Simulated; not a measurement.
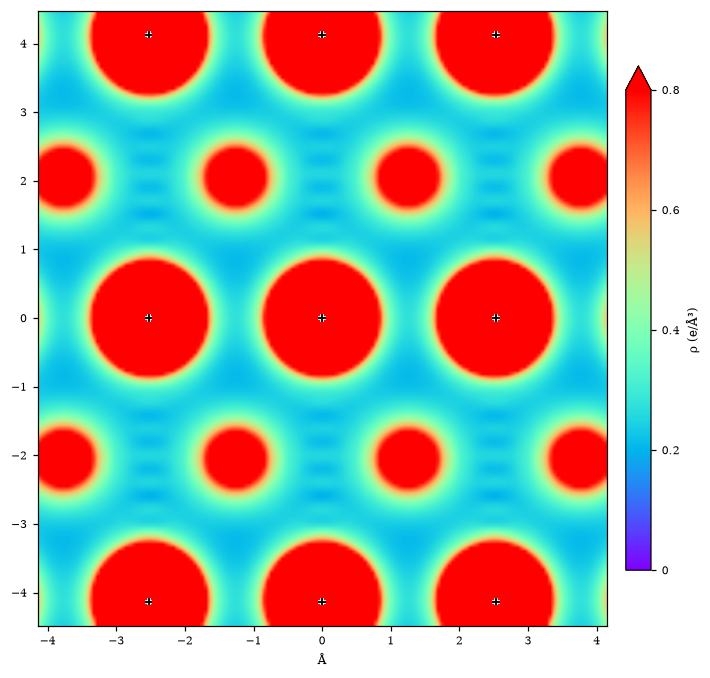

The valence electron density on a plane through atoms (crosses mark nuclei in the plane).

Level of theory: DFT r2SCAN, scalar-relativistic, plane waves, PAW.

Candidates:
A. Ru, a = 2.70 Å, b = 2.70 Å, c = 4.27 Å, α = 90.00°, β = 90.00°, γ = 120.00°. Space group P6₃/mmc; computed without spin polarisation.
B. TiO2, a = 14.16 Å, b = 2.96 Å, c = 4.70 Å, α = 90.00°, β = 91.48°, γ = 90.00°. Space group C2/m; a cell that goes back to a database of computed crystals (as listed there, or changed since), not necessarily the ambient phase; computed without spin polarisation.
C. Cu, a = 2.53 Å, b = 2.53 Å, c = 4.13 Å, α = 90.00°, β = 90.00°, γ = 119.98°. Space group P6₃/mmc; computed without spin polarisation.

### Which system is this?

Candidate C: Cu on the (010) plane of the conventional cell, which holds Cu. Cu–Cu (2.53 Å): ρ at the midpoint is about 0.28 e/Å³.

Run times: 3 timed runs behind this (inputs of 2 to 9 atoms) took 42 s to 9.4 min of wall time each, on 1 to 2 threads of Arm Neoverse V1 or Intel Xeon Platinum 8488C (Sapphire Rapids). The hosts were shared, and the program was a development build.
